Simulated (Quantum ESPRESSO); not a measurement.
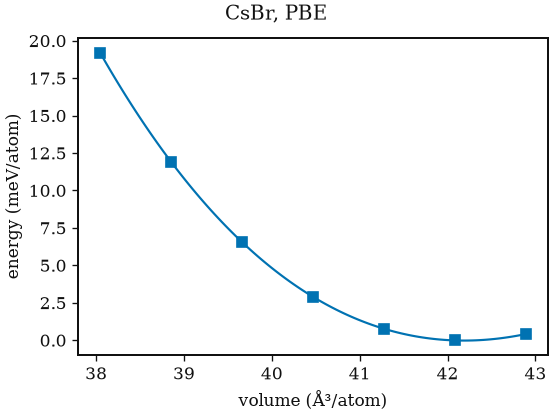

Plotted: energy against volume for CsBr, space group Pm-3m (No. 221).

Cell as given: a = 4.326 Å, b = 4.326 Å, c = 4.326 Å, α = 90.00°, β = 90.00°, γ = 90.00°; 2 atoms.

Method: plane-wave DFT, no spin polarisation; energies at scaled volumes of the given cell, shape and fractions fixed, counted from the fit's minimum, third-order Birch-Murnaghan fit (Quantum ESPRESSO 7.5). Level: PBE.

- k mesh: 6×6×6
- occupations: Fermi–Dirac
- smearing width: 0.05 eV
- potentials: SSSP 1.3 efficiency PBE
- wave cutoff: 748.3 eV
- density cutoff: 5987 eV

This calculation gives: equilibrium volume 42.19 Å³/atom and bulk modulus 12.3 GPa.

Now Cs is replaced by K on all its sites, which gives KBr in the same structure. The second calculation uses wave cutoff 816.342 eV and k mesh 7×7×7. What happens?

The equilibrium volume falls from 42.19 to 32.94 Å³/atom (−22 %) and the bulk modulus rises from 12.3 to 15.7 GPa (+28 %).

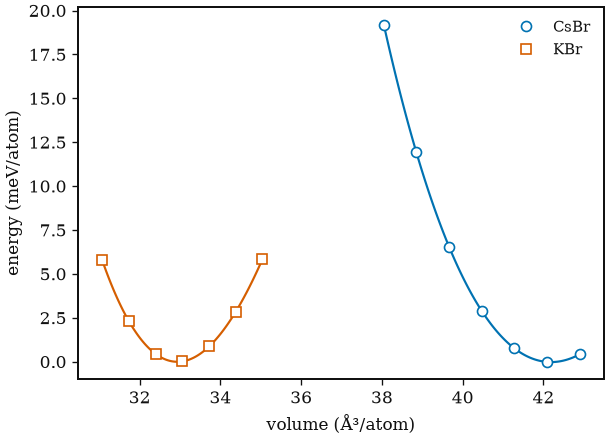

The two results together.

V0 and the bulk modulus come from third-order Birch–Murnaghan fits.

Timing: of two timed runs behind this (PBE equation of state; inputs of 2 atoms), the shorter took 2.7 min of wall time and the longer 3.6 min, on one thread of Arm Neoverse V1 or Arm Neoverse V2. Launch command: `OMP_NUM_THREADS=1 pw.x -in pw.in > pw.out`. The hosts were shared with other jobs.
